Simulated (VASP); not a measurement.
**Run report: Te, geometry relaxation (part 3 of 3)**

Te (P3₁21, 3 atoms in the cell); Kohn-Sham DFT of a periodic cell, LDA, VASP PAW LDA potentials, recommended, no spin polarisation (VASP 6.6.1); cutoff 400 eV, 9×9×6 k-mesh, Gaussian smearing of 0.03 eV. The structure derives from an entry of the Crystallography Open Database.

Geometry of the input (Å; fractional positions):
```
4.4540  0.0000  0.0000
-2.2270  3.8573  0.0000
0.0000  0.0000  5.9240
Te 0.2690  0.0000  0.3333
Te -0.0000  0.2690  0.6667
Te 0.7310  0.7310  0.0000
```

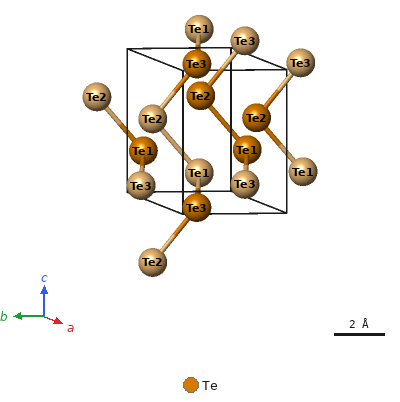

*The geometry at step 7 of the log (ball-and-stick view of the cell of the calculation, seen at an oblique angle; neighbours outside the cell are drawn fainter; atoms are numbered from 1 in the order of the input).*

## Parts of OUTCAR, continued
```
 -----------------------------------------------------------------------------
  energy-cutoff  :      400.00
  volume of cell :       89.87
      direct lattice vectors                 reciprocal lattice vectors
     4.181311352 -0.000000000 -0.000000000     0.239159421  0.138078756 -0.000000000
    -2.090655676  3.621121852  0.000000000     0.000000000  0.276157512 -0.000000000
     0.000000000  0.000000000  5.935452056     0.000000000 -0.000000000  0.168479164

 POSITION                                       TOTAL-FORCE (eV/Angst)
 -----------------------------------------------------------------------------------
      1.23214     -0.00000      1.97848        -0.001349      0.000000      0.000000
      3.56524      1.06706      3.95697         0.000674     -0.001168     -0.000000
      1.47459      2.55406     -0.00000         0.000674      0.001168     -0.000000
 -----------------------------------------------------------------------------------
    total drift:                               -0.000001     -0.000002     -0.000000

  FREE ENERGIE OF THE ION-ELECTRON SYSTEM (eV)
  ---------------------------------------------------
  free  energy   TOTEN  =       -11.3883856141 eV

  energy  without entropy=      -11.3882462927  energy(sigma->0) =      -11.38831595

  enthalpy is  TOTEN    =       -10.2665509348 eV   P V=        1.1218346793

--------------------------------------- Ionic step       14  -------------------------------------------

 number of electron      18.0000000 magnetization

------------------------ aborting loop because EDIFF is reached ----------------------------------------

  FORCE on cell =-STRESS in cart. coord.  units (eV):
  Direction    XX          YY          ZZ          XY          YZ          ZX
  --------------------------------------------------------------------------------------
  -------------------------------------------------------------------------------------
  Total        1.1810555      1.1810555      1.1880349      0.0000000     -0.0000000      0.0000000
  in kB       21.1107979     21.1107979     21.2355510      0.0000000     -0.0000000      0.0000000
  external PRESSURE =       1.1523823 kB  Pullay stress =      20.0000000 kB

 VOLUME and BASIS-vectors are now :
 -----------------------------------------------------------------------------
  energy-cutoff  :      400.00
  volume of cell :       89.63
      direct lattice vectors                 reciprocal lattice vectors
     4.176323229 -0.000000000 -0.000000000     0.239445068  0.138243675 -0.000000000
    -2.088161615  3.616802011  0.000000000     0.000000000  0.276487349 -0.000000000
     0.000000000  0.000000000  5.934134825     0.000000000 -0.000000000  0.168516562

 POSITION                                       TOTAL-FORCE (eV/Angst)
 -----------------------------------------------------------------------------------
      1.23133     -0.00000      1.97804         0.002955     -0.000000     -0.000000
      3.56066      1.06636      3.95609        -0.001478      0.002560      0.000000
      1.47250      2.55044     -0.00000        -0.001478     -0.002560      0.000000
 -----------------------------------------------------------------------------------
    total drift:                               -0.000001     -0.000002     -0.000000

  FREE ENERGIE OF THE ION-ELECTRON SYSTEM (eV)
  ---------------------------------------------------
  free  energy   TOTEN  =       -11.3854096527 eV

  energy  without entropy=      -11.3852703181  energy(sigma->0) =      -11.38533999

  enthalpy is  TOTEN    =       -10.2664983473 eV   P V=        1.1189113054

--------------------------------------- Ionic step       15  -------------------------------------------

 number of electron      18.0000000 magnetization

 Free energy of the ion-electron system (eV)
  ---------------------------------------------------
  ext. energy  EPLUGINS =         0.00000000
  ---------------------------------------------------
  free energy    TOTEN  =       -11.38761591 eV

  energy without entropy =      -11.38747658  energy(sigma->0) =      -11.38754624

 E-fermi :   7.4931     XC(G=0):  -9.8698     alpha+bet :-12.0803

 val. band max:        7.4931248453   @ k =   0.3333   0.3333   0.5000
 cond. band min:       7.5887891991   @ k =   0.0000   0.0000   0.5000
 fundamental gap:      0.0956643538
 Fermi energy:         7.4931248933

 k-point     1 :       0.0000    0.0000    0.0000
  band No.  band energies     occupation
      1      -6.8994      2.00000
      2      -3.3209      2.00000
      3      -3.3209      2.00000
      4       4.6127      2.00000
      5       4.9909      2.00000
      6       4.9909      2.00000
      7       5.6221      2.00000
      8       5.6221      2.00000
      9       6.1280      2.00000
     10       8.5498      0.00000
     11       8.5498      0.00000
     12       9.3216      0.00000
     13      12.1603      0.00000

 k-point     2 :       0.1111    0.0000    0.0000
  band No.  band energies     occupation
      1      -6.7862      2.00000
      2      -3.3124      2.00000
      3      -3.2738      2.00000
      4       3.5886      2.00000
      5       4.2533      2.00000
      6       4.5010      2.00000
      7       6.1542      2.00000
      8       6.3039      2.00000
      9       7.0067      2.00000
     10       7.9812      0.00000
     11       8.3932      0.00000
     12       9.0088      0.00000
     13      11.7446      0.00000

 k-point     3 :       0.2222   -0.0000    0.0000
  band No.  band energies     occupation
      1      -6.4547      2.00000
      2      -3.3706      2.00000
      3      -3.1390      2.00000
      4       2.4467      2.00000
      5       3.3731      2.00000
      6       3.9232      2.00000
      7       6.0972      2.00000
      8       6.5912      2.00000
      9       6.8096      2.00000
     10       8.0963      0.00000
     11       8.4766      0.00000
     12       9.0616      0.00000
     13      10.7778      0.00000

 k-point     4 :       0.3333    0.0000    0.0000
  band No.  band energies     occupation
      1      -5.9365      2.00000
      2      -3.6687      2.00000
      3      -2.9588      2.00000
      4       1.9312      2.00000
      5       2.6728      2.00000
      6       3.4776      2.00000
      7       4.5964      2.00000
      8       6.7585      2.00000
      9       6.8863      2.00000
     10       7.9052      0.00000
     11       8.1765      0.00000
     12       9.9829      0.00000
     13      10.4178      0.00000

 k-point     5 :       0.4444   -0.0000    0.0000
  band No.  band energies     occupation
      1      -5.3499      2.00000
      2      -4.1828      2.00000
      3      -2.8234      2.00000
      4       1.9956      2.00000
      5       2.4072      2.00000
      6       3.1646      2.00000
      7       3.4457      2.00000
      8       6.7622      2.00000
      9       6.8470      2.00000
     10       7.8597      0.00000
     11       7.9576      0.00000
     12       9.5824      0.00000
     13      11.2852      0.00000

 [... the levels of 18 k-points are left out ...]

 k-point    24 :      -0.1111    0.3333    0.1667
  band No.  band energies     occupation
      1      -6.0343      2.00000
      2      -4.0839      2.00000
      3      -2.5023      2.00000
      4       1.9692      2.00000
      5       2.6564      2.00000
      6       3.8159      2.00000
      7       5.3233      2.00000
      8       6.3738      2.00000
      9       6.7936      2.00000
     10       8.2152      0.00000
     11       8.6594      0.00000
     12       9.4396      0.00000
     13      10.6329      0.00000

 [... further k-points ...]

------------------------ aborting loop because EDIFF is reached ----------------------------------------

  FORCE on cell =-STRESS in cart. coord.  units (eV):
  Direction    XX          YY          ZZ          XY          YZ          ZX
  --------------------------------------------------------------------------------------
  -------------------------------------------------------------------------------------
  Total        1.1217618      1.1217618      1.1218545     -0.0000000      0.0000000      0.0000000
  in kB       20.0125483     20.0125483     20.0142037     -0.0000000      0.0000000      0.0000000
  external PRESSURE =       0.0131001 kB  Pullay stress =      20.0000000 kB

 VOLUME and BASIS-vectors are now :
 -----------------------------------------------------------------------------
  energy-cutoff  :      400.00
  volume of cell :       89.81
      direct lattice vectors                 reciprocal lattice vectors
     4.179987502 -0.000000000 -0.000000000     0.239235165  0.138122487 -0.000000000
    -2.089993751  3.619975364  0.000000000     0.000000000  0.276244974 -0.000000000
     0.000000000  0.000000000  5.935102462     0.000000000 -0.000000000  0.168489088

 POSITION                                       TOTAL-FORCE (eV/Angst)
 -----------------------------------------------------------------------------------
      1.23192     -0.00000      1.97837        -0.000164      0.000000      0.000000
      3.56403      1.06688      3.95673         0.000082     -0.000142     -0.000000
      1.47403      2.55310     -0.00000         0.000082      0.000142     -0.000000
 -----------------------------------------------------------------------------------
    total drift:                               -0.000001     -0.000002     -0.000000

  FREE ENERGIE OF THE ION-ELECTRON SYSTEM (eV)
  ---------------------------------------------------
  free  energy   TOTEN  =       -11.3876159057 eV

  energy  without entropy=      -11.3874765832  energy(sigma->0) =      -11.38754624

  enthalpy is  TOTEN    =       -10.2665575182 eV   P V=        1.1210583875

 reached required accuracy - stopping structural energy minimisation
```

## CONTCAR
```
Te
   1.00000000000000
     4.1799875016366066   -0.0000000000000001   -0.0000000000000000
    -2.0899937508183033    3.6199753639795644    0.0000000000000000
     0.0000000000000000    0.0000000000000000    5.9351024622053501
  Te
     3
Direct
     0.2947196128139148    0.0000000000000000    0.3333333332999970
     0.9999999999999978    0.2947196128139105    0.6666666667000030
     0.7052803871860874    0.7052803871860897    0.0000000000000000

  0.00000000E+00  0.00000000E+00  0.00000000E+00
  0.00000000E+00  0.00000000E+00  0.00000000E+00
  0.00000000E+00  0.00000000E+00  0.00000000E+00
```

## Trajectory as extended XYZ (Å, eV, eV/Å), 15 frames, from step=0 to step=14
```
3
Lattice="4.4540 0.0000 0.0000 -2.2270 3.8573 0.0000 0.0000 0.0000 5.9240" Properties=species:S:1:pos:R:3:forces:R:3 step=0 energy=-11.34828
Te    1.1981    0.0000    1.9747    0.0865   0.0000   0.0000
Te   -0.5991    1.0376    3.9493   -0.0433   0.0749   0.0000
Te    1.6279    2.8197    0.0000   -0.0433  -0.0749   0.0000
3
Lattice="4.2774 -0.0000 0.0000 -2.1387 3.7043 -0.0000 0.0000 0.0000 5.6945" Properties=species:S:1:pos:R:3:forces:R:3 step=1 energy=-11.25352
Te    1.1546    0.0000    1.8982    0.7694   0.0000   0.0000
Te   -0.5773    0.9999    3.7964   -0.3847   0.6664   0.0000
Te    1.5614    2.7044    0.0000   -0.3847  -0.6664   0.0000
3
Lattice="4.3465 -0.0000 0.0000 -2.1733 3.7642 -0.0000 0.0000 0.0000 5.7844" Properties=species:S:1:pos:R:3:forces:R:3 step=2 energy=-11.35148
Te   -1.0016    3.7642    1.9281    0.4773   0.0000   0.0000
Te    3.7607    1.0147    3.8563   -0.2386   0.4133   0.0000
Te    1.5875    2.7495    0.0000   -0.2386  -0.4133   0.0000
3
Lattice="4.3010 -0.0000 -0.0000 -2.1505 3.7247 -0.0000 0.0000 0.0000 5.8197" Properties=species:S:1:pos:R:3:forces:R:3 step=3 energy=-11.37177
Te    1.1809    0.0000    1.9399    0.3732   0.0000   0.0000
Te    3.7105    1.0227    3.8798   -0.1866   0.3232   0.0000
Te    1.5600    2.7020    0.0000   -0.1866  -0.3232   0.0000
3
Lattice="4.1642 -0.0000 -0.0000 -2.0821 3.6063 0.0000 0.0000 0.0000 5.9257" Properties=species:S:1:pos:R:3:forces:R:3 step=4 energy=-11.37145
Te    1.2068    0.0000    1.9752    0.1231   0.0000   0.0000
Te    3.5609    1.0451    3.9505   -0.0615   0.1066   0.0000
Te    1.4787    2.5612    5.9257   -0.0615  -0.1066   0.0000
3
Lattice="4.2049 -0.0000 -0.0000 -2.1024 3.6415 0.0000 0.0000 -0.0000 6.0210" Properties=species:S:1:pos:R:3:forces:R:3 step=5 energy=-11.40331
Te    1.2311    0.0000    2.0070   -0.0490   0.0000   0.0000
Te    3.5893    1.0662    4.0140    0.0245  -0.0425   0.0000
Te    1.4869    2.5754    0.0000    0.0245   0.0425   0.0000
3
Lattice="4.1792 -0.0000 -0.0000 -2.0896 3.6193 0.0000 0.0000 -0.0000 5.9609" Properties=species:S:1:pos:R:3:forces:R:3 step=6 energy=-11.39053
Te    1.2158    0.0000    1.9870    0.0544   0.0000   0.0000
Te    3.5713    1.0529    3.9739   -0.0272   0.0472   0.0000
Te    1.4817    2.5664    0.0000   -0.0272  -0.0472   0.0000
3
Lattice="4.1789 -0.0000 -0.0000 -2.0895 3.6191 0.0000 0.0000 -0.0000 5.9602" Properties=species:S:1:pos:R:3:forces:R:3 step=7 energy=-11.39023
Te    1.2156    0.0000    1.9867    0.0557   0.0000   0.0000
Te    3.5711    1.0528    3.9734   -0.0279   0.0483   0.0000
Te    1.4817    2.5663    0.0000   -0.0279  -0.0483   0.0000
3
Lattice="4.1809 -0.0000 -0.0000 -2.0904 3.6208 0.0000 0.0000 0.0000 5.9501" Properties=species:S:1:pos:R:3:forces:R:3 step=8 energy=-11.39013
Te    1.2203    0.0000    1.9834    0.0410   0.0000   0.0000
Te    3.5707    1.0568    3.9667   -0.0205   0.0355   0.0000
Te    1.4803    2.5639    0.0000   -0.0205  -0.0355   0.0000
3
Lattice="4.1854 -0.0000 -0.0000 -2.0927 3.6246 0.0000 0.0000 0.0000 5.9270" Properties=species:S:1:pos:R:3:forces:R:3 step=9 energy=-11.38889
Te    1.2311    0.0000    1.9757    0.0078   0.0000   0.0000
Te    3.5698    1.0662    3.9513   -0.0039   0.0067   0.0000
Te    1.4771    2.5585    0.0000   -0.0039  -0.0067   0.0000
3
Lattice="4.1855 -0.0000 -0.0000 -2.0927 3.6247 0.0000 0.0000 0.0000 5.9264" Properties=species:S:1:pos:R:3:forces:R:3 step=10 energy=-11.38883
Te    1.2314    0.0000    1.9755    0.0072   0.0000   0.0000
Te    3.5698    1.0664    3.9509   -0.0036   0.0062   0.0000
Te    1.4770    2.5583    0.0000   -0.0036  -0.0062   0.0000
3
Lattice="4.1830 -0.0000 -0.0000 -2.0915 3.6226 0.0000 0.0000 0.0000 5.9318" Properties=species:S:1:pos:R:3:forces:R:3 step=11 energy=-11.38858
Te    1.2319    0.0000    1.9773    0.0020   0.0000   0.0000
Te    3.5670    1.0668    3.9546   -0.0010   0.0017   0.0000
Te    1.4756    2.5557    0.0000   -0.0010  -0.0017   0.0000
3
Lattice="4.1813 -0.0000 -0.0000 -2.0907 3.6211 0.0000 0.0000 0.0000 5.9355" Properties=species:S:1:pos:R:3:forces:R:3 step=12 energy=-11.38839
Te    1.2321    0.0000    1.9785   -0.0013   0.0000   0.0000
Te    3.5652    1.0671    3.9570    0.0007  -0.0012   0.0000
Te    1.4746    2.5541    0.0000    0.0007   0.0012   0.0000
3
Lattice="4.1763 -0.0000 -0.0000 -2.0882 3.6168 0.0000 0.0000 0.0000 5.9341" Properties=species:S:1:pos:R:3:forces:R:3 step=13 energy=-11.38541
Te    1.2313    0.0000    1.9780    0.0030   0.0000   0.0000
Te    3.5607    1.0664    3.9561   -0.0015   0.0026   0.0000
Te    1.4725    2.5504    0.0000   -0.0015  -0.0026   0.0000
3
Lattice="4.1800 -0.0000 -0.0000 -2.0900 3.6200 0.0000 0.0000 0.0000 5.9351" Properties=species:S:1:pos:R:3:forces:R:3 step=14 energy=-11.38762
Te    1.2319    0.0000    1.9784   -0.0002   0.0000   0.0000
Te    3.5640    1.0669    3.9567    0.0001  -0.0001   0.0000
Te    1.4740    2.5531    0.0000    0.0001   0.0001   0.0000
```

## Key numbers

| quantity | value |
| --- | --- |
| outcome | converged |
| space group (tolerance 0.01 Å) | P3₁21 (152) |
| electrons treated | 18 |
| free energy | −11.3876 eV |
| Fermi energy | 7.493 eV |
| gap on the k-point mesh | none (metallic) |
| pressure | 2.00 GPa |
| final volume | 89.81 Å³ |
| largest force (length of the vector) at the end | under 0.001 eV/Å |
| final cell | a = 4.180 Å, b = 4.180 Å, c = 5.935 Å, α = 90.00°, β = 90.00°, γ = 120.00° |
| hardware | 1 thread of Intel Xeon (Granite Rapids), 128 GiB of memory available, shared host |
| wall time | 2.4 min |
| peak memory | 0.18 GiB |

## Notes

The volume changed by more than 5 % on the plane waves of the start, so the result carries a basis error; a second relaxation from the end is advised.
